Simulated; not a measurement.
Structure data:

```
CELL_PARAMETERS angstrom
3.27090 0.00000 0.00000
-1.63545 2.83268 0.00000
0.00000 0.00000 29.18475
ATOMIC_POSITIONS crystal
W 0.66667 0.33333 0.50000
W 0.36849 0.73698 0.27346
W 0.29817 0.59635 0.72654
Se 0.33301 0.66602 0.55737
Se 0.70165 0.40329 0.33084
Se 0.63136 0.26273 0.78383
Se 0.33366 0.66731 0.44263
Se 0.70197 0.40394 0.21617
Se 0.63169 0.26337 0.66916
```

**Summarise the structure in words.**

The material is WSe2. Counting shared atoms by their share gives 3 W, 6 Se, or 9 atoms. Each W has six Se in a trigonal prismatic arrangement at 2.52 Å. The neighbours of Se are three W in a trigonal pyramidal arrangement at 2.52 Å. Some metal-metal contacts may not be counted. The contacts within bonding distance build WSe2 layers parallel to (001).

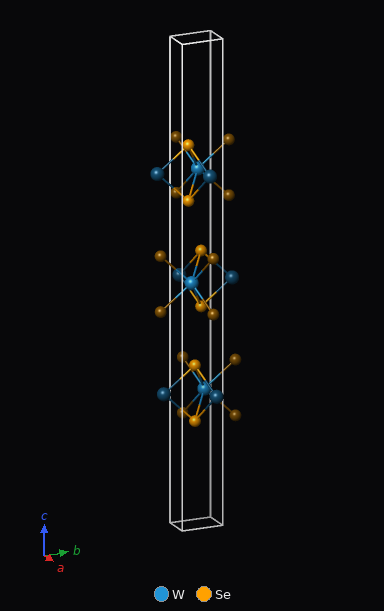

Structure drawing (ball-and-stick), viewed slightly off an axis. One simulation cell is framed, with atoms on its boundary repeated. Periodic images bonded to atoms of the box are shown as well, in fainter colours.

Its origin is a structure listed in the Materials Project. The cell was then strained or its atoms displaced on purpose. It went into a calculation with the program.

A run of the PBEsol single point behind this (9 atoms in its input) took 85 s on 2 threads of Arm Neoverse V2, with a peak memory of 1.3 GiB. Launch command: `dft run input.yaml --threads 2 --pin off --max-ram 5120MiB --backend cpu --events-out ev --progress --plain --runs-dir out`. The host was shared, and the program was a development build.
